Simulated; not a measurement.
# WS₂: single-point calculation (part 2 of 2)

WS₂ (slab, 27 atoms in the cell); DFT PBE+D3(BJ), scalar-relativistic, plane waves, PAW, no spin polarisation; cutoff 420 eV, 2×2×1 k-mesh, Gaussian smearing of 0.05 eV. The structure derives from an entry of the Crystallography Open Database. It belongs to a series of runs on one base structure; here: the slab at its places in the relaxed adsorbed structure.

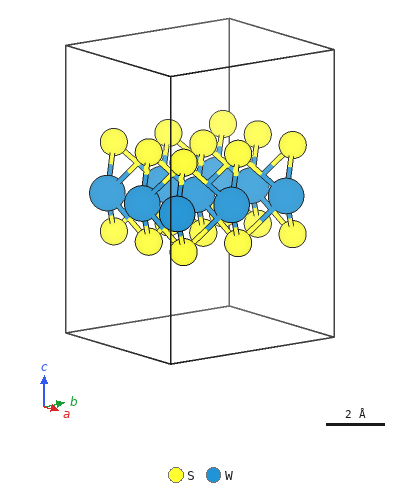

*The structure as given in the input (ball-and-stick view of the cell of the calculation, with the vacuum cut short, seen slightly off an axis). An atom can appear more than once, as a periodic image.*

## Output, continued
```
  k-point 0: bands = ["-74.7159", "-74.7024", "-74.7024", "-74.7023", "-74.7016", "-74.7013", "-74.7008", "-74.6948", "-74.6944", "-39.1041", "-39.1040", "-39.1038", "-39.1035", "-39.1034", "-39.1032", "-39.1009", "-39.1002", "-39.0657", "-39.0656", "-39.0148", "-38.9648", "-38.9647", "-38.9647", "-38.9642", "-38.9640", "-38.9639", "-38.9391", "-38.9390", "-38.8957", "-38.8956", "-38.8953", "-38.8952", "-38.8949", "-38.8947", "-38.8311", "-38.8311", "-15.6276", "-14.1127", "-14.1095", "-14.1073", "-14.1056", "-14.1053", "-14.1052", "-13.9946", "-13.4387", "-13.4379", "-13.4371", "-13.4364", "-13.4358", "-13.4352", "-13.1009", "-13.0989", "-13.0334", "-13.0321", "-7.2189", "-6.6223", "-6.6212", "-6.6089", "-6.6084", "-6.6069", "-6.6052", "-6.6040", "-6.6033", "-6.1975", "-6.1948", "-5.3581", "-5.3572", "-5.3563", "-5.3553", "-5.3537", "-5.3529", "-5.3233", "-5.3212", "-5.3094", "-5.3088", "-5.3076", "-5.3064", "-5.3052", "-5.3032", "-4.6869", "-4.6862", "-4.0846", "-4.0822", "-3.8463", "-3.8450", "-3.8432", "-3.8418", "-3.8406", "-3.8391", "-3.5999", "-3.5998", "-3.2276", "-3.2231", "-2.9925", "-2.7718", "-2.7705", "-2.7700", "-2.7681", "-2.7648", "-2.7597", "-2.3523", "-2.3516", "-2.3373", "-2.3352", "-2.3335", "-2.3295", "-2.3284", "-2.3280", "-2.0361", "-2.0359", "-2.0349", "-2.0343", "-2.0335", "-2.0329", "-0.9319", "-0.7889", "-0.7881", "1.1397", "1.1401", "1.7849", "1.7863", "1.7877", "1.7898", "1.7929", "1.7970", "1.8284", "1.8301", "1.8335", "1.8341", "1.8369", "1.8396", "2.1545", "2.1552", "2.2850", "2.2853", "2.4968", "2.4981", "2.8760", "2.8767", "2.8782", "2.8803", "2.8845", "2.8855", "3.2819"]
  k-point 1: bands = ["-74.7114", "-74.7112", "-74.7044", "-74.7039", "-74.6978", "-74.6976", "-74.6972", "-74.6967", "-74.6959", "-39.1918", "-39.1471", "-39.1469", "-39.1467", "-39.1464", "-39.0422", "-39.0420", "-38.9982", "-38.9980", "-38.9729", "-38.9728", "-38.9636", "-38.9634", "-38.9629", "-38.9628", "-38.9478", "-38.9478", "-38.9475", "-38.9473", "-38.9468", "-38.9236", "-38.9231", "-38.9164", "-38.9021", "-38.9020", "-38.8527", "-38.8526", "-15.1748", "-15.1737", "-14.4052", "-14.4030", "-13.8256", "-13.8247", "-13.5382", "-13.5372", "-13.4589", "-13.4552", "-13.4544", "-13.4528", "-13.4296", "-13.2086", "-13.1899", "-13.1891", "-13.1887", "-13.1879", "-7.3406", "-6.7945", "-6.7931", "-6.7930", "-6.7913", "-6.6972", "-6.6968", "-6.1434", "-6.1423", "-6.0824", "-6.0816", "-6.0813", "-6.0804", "-6.0131", "-5.4083", "-5.4049", "-5.2495", "-5.0739", "-5.0720", "-5.0712", "-5.0711", "-4.7825", "-4.7811", "-4.6117", "-4.6078", "-4.3305", "-4.3272", "-4.3270", "-4.3244", "-4.2690", "-4.2673", "-4.1877", "-4.0018", "-3.9984", "-3.5880", "-3.5869", "-3.5856", "-3.5844", "-3.1668", "-3.1652", "-3.0370", "-3.0369", "-2.9889", "-2.9688", "-2.9673", "-2.8257", "-2.8240", "-2.8220", "-2.8177", "-2.2166", "-2.2136", "-2.1757", "-2.1734", "-1.9975", "-1.7403", "-1.6702", "-1.6678", "-1.4035", "-1.3991", "-1.3975", "-1.3924", "-1.2207", "-1.2189", "1.2020", "1.2043", "1.5491", "1.5522", "1.7891", "1.7923", "1.7933", "1.7991", "1.9553", "1.9598", "2.0452", "2.0500", "2.0625", "2.0634", "2.1725", "2.2338", "2.2341", "2.5838", "2.6019", "2.6021", "2.6033", "2.6038", "2.8640", "2.8650", "2.8734", "2.8748", "2.8787"]
  k-point 2: bands = ["-74.7116", "-74.7108", "-74.7043", "-74.7041", "-74.6978", "-74.6975", "-74.6972", "-74.6967", "-74.6960", "-39.1918", "-39.1472", "-39.1469", "-39.1465", "-39.1464", "-39.0423", "-39.0419", "-38.9982", "-38.9980", "-38.9729", "-38.9728", "-38.9635", "-38.9633", "-38.9630", "-38.9628", "-38.9479", "-38.9478", "-38.9475", "-38.9473", "-38.9468", "-38.9236", "-38.9231", "-38.9164", "-38.9023", "-38.9018", "-38.8527", "-38.8525", "-15.1764", "-15.1722", "-14.4047", "-14.4034", "-13.8260", "-13.8242", "-13.5379", "-13.5376", "-13.4583", "-13.4552", "-13.4545", "-13.4531", "-13.4297", "-13.2084", "-13.1897", "-13.1895", "-13.1886", "-13.1879", "-7.3405", "-6.7936", "-6.7932", "-6.7928", "-6.7923", "-6.6984", "-6.6956", "-6.1432", "-6.1424", "-6.0832", "-6.0828", "-6.0801", "-6.0797", "-6.0132", "-5.4084", "-5.4047", "-5.2496", "-5.0732", "-5.0725", "-5.0713", "-5.0709", "-4.7818", "-4.7816", "-4.6115", "-4.6081", "-4.3298", "-4.3284", "-4.3262", "-4.3241", "-4.2689", "-4.2675", "-4.1879", "-4.0006", "-3.9992", "-3.5887", "-3.5869", "-3.5849", "-3.5847", "-3.1675", "-3.1643", "-3.0373", "-3.0366", "-2.9887", "-2.9707", "-2.9661", "-2.8258", "-2.8238", "-2.8217", "-2.8185", "-2.2152", "-2.2149", "-2.1762", "-2.1727", "-1.9976", "-1.7401", "-1.6697", "-1.6687", "-1.4035", "-1.4001", "-1.3959", "-1.3929", "-1.2198", "-1.2196", "1.2025", "1.2040", "1.5492", "1.5522", "1.7886", "1.7910", "1.7947", "1.7992", "1.9555", "1.9593", "2.0449", "2.0503", "2.0617", "2.0637", "2.1726", "2.2334", "2.2345", "2.5838", "2.6015", "2.6026", "2.6031", "2.6041", "2.8634", "2.8659", "2.8742", "2.8764", "2.8775"]
  k-point 3: bands = ["-74.7117", "-74.7108", "-74.7043", "-74.7041", "-74.6978", "-74.6975", "-74.6972", "-74.6967", "-74.6960", "-39.1918", "-39.1470", "-39.1469", "-39.1467", "-39.1465", "-39.0423", "-39.0419", "-38.9984", "-38.9977", "-38.9729", "-38.9728", "-38.9635", "-38.9633", "-38.9631", "-38.9628", "-38.9479", "-38.9478", "-38.9474", "-38.9472", "-38.9471", "-38.9239", "-38.9228", "-38.9164", "-38.9022", "-38.9019", "-38.8527", "-38.8525", "-15.1762", "-15.1724", "-14.4045", "-14.4037", "-13.8258", "-13.8244", "-13.5383", "-13.5371", "-13.4588", "-13.4559", "-13.4533", "-13.4529", "-13.4299", "-13.2086", "-13.1898", "-13.1895", "-13.1885", "-13.1877", "-7.3406", "-6.7950", "-6.7930", "-6.7923", "-6.7915", "-6.6975", "-6.6965", "-6.1431", "-6.1426", "-6.0838", "-6.0823", "-6.0798", "-6.0797", "-6.0131", "-5.4084", "-5.4048", "-5.2495", "-5.0741", "-5.0729", "-5.0712", "-5.0701", "-4.7828", "-4.7808", "-4.6153", "-4.6040", "-4.3307", "-4.3276", "-4.3263", "-4.3247", "-4.2686", "-4.2674", "-4.1878", "-4.0038", "-3.9964", "-3.5894", "-3.5871", "-3.5850", "-3.5834", "-3.1692", "-3.1628", "-3.0380", "-3.0360", "-2.9888", "-2.9700", "-2.9661", "-2.8257", "-2.8243", "-2.8221", "-2.8174", "-2.2191", "-2.2107", "-2.1759", "-2.1735", "-1.9974", "-1.7403", "-1.6701", "-1.6681", "-1.4013", "-1.3997", "-1.3967", "-1.3947", "-1.2223", "-1.2173", "1.2014", "1.2049", "1.5476", "1.5536", "1.7904", "1.7915", "1.7934", "1.7985", "1.9521", "1.9630", "2.0457", "2.0494", "2.0621", "2.0638", "2.1726", "2.2337", "2.2342", "2.5839", "2.6020", "2.6022", "2.6031", "2.6038", "2.8641", "2.8651", "2.8730", "2.8741", "2.8772"]
```

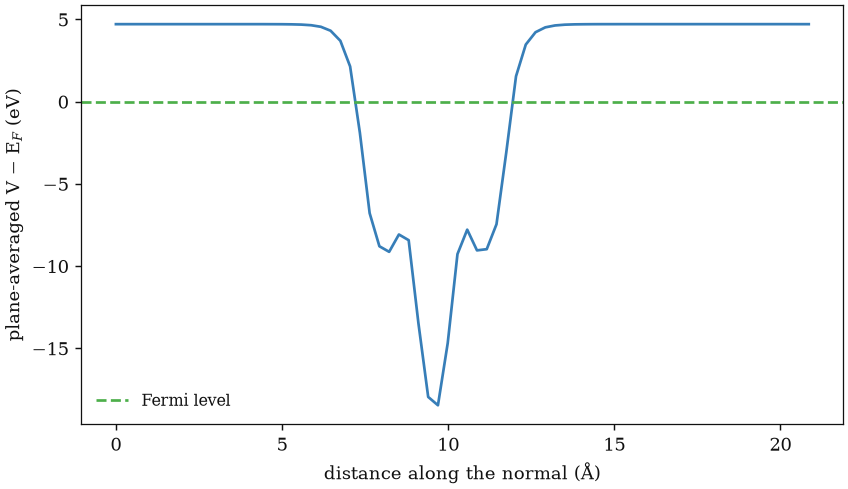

*Plane average of the electrostatic potential energy of an electron across the cell, from the Fermi level.*

The vacuum level lies 4.72 eV above the Fermi level.

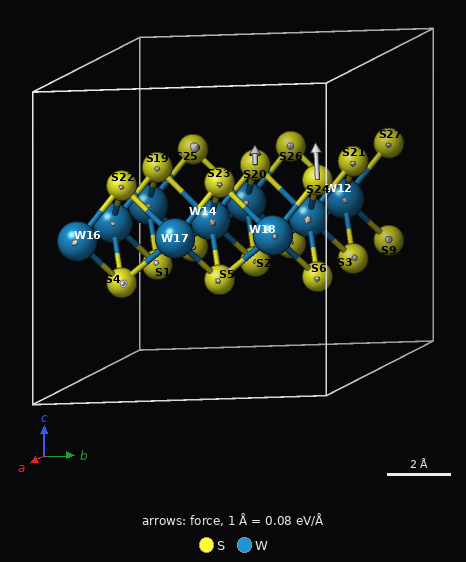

*Forces on the atoms as white arrows (ball-and-stick view of the cell of the calculation, with the vacuum cut short, seen slightly off an axis; atoms are numbered from 1 in the order of the input); the smallest are left out.*

The largest act on S24 (0.10 eV/Å); S20 (0.05 eV/Å); S25 (0.03 eV/Å). The geometry is not a stationary point of this energy.

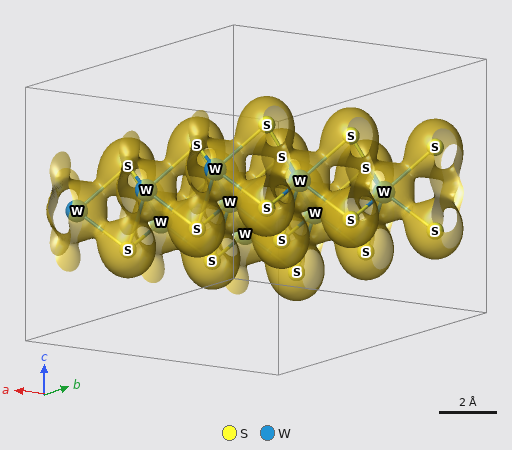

*Isosurface of the valence charge density (pseudo) at 0.5 e/Å³ (yellow), seen at an oblique angle. Sticks mark near contacts.*

At this value the density is joined into sheets; it holds about 70 % of the electrons treated as valence (semicore included). On the grid the lowest density along these lines, outside the cores, is 0.63 e/Å³ (W–S, 2.41 Å). In a PAW calculation such maps are meaningful between the atoms, not at the nuclei.

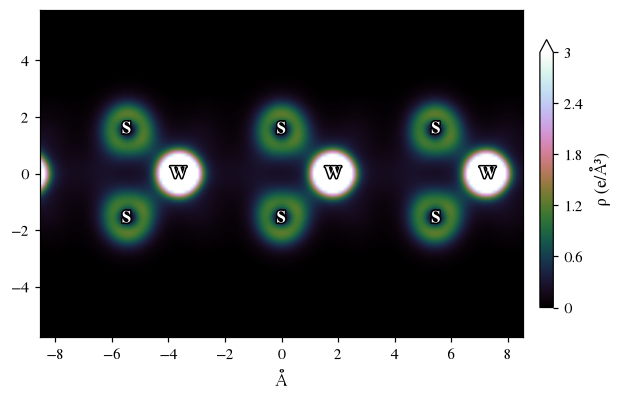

*Valence electron density on the (110) plane of the calculation cell, a cut from vacuum to vacuum.*

W–S (2.41 Å): ρ at the midpoint is about 0.63 e/Å³. The density dies away to nearly zero in the vacuum.

## Results in brief

- outcome: converged
- electrons treated: 234
- free energy: −109731.2112 eV
- vacuum level above the Fermi level, top face: 4.72 eV
- vacuum level above the Fermi level, bottom face: 4.72 eV
- Fermi energy: 0.176 eV
- gap on the k-point mesh: 1.93 eV
- vacuum level above the Fermi level (upper face): 4.72 eV
- largest force (length of the vector): 0.097 eV/Å
- wall time: 42 s (CPU time 2.4 min)
- peak memory: 4.4 GiB

## Remarks

Spin–orbit coupling is left out, which matters for W.

Hardware: 4 threads of Intel Xeon at 2.5 GHz (Skylake/Cascade Lake). The host was shared, and the program was a development build.
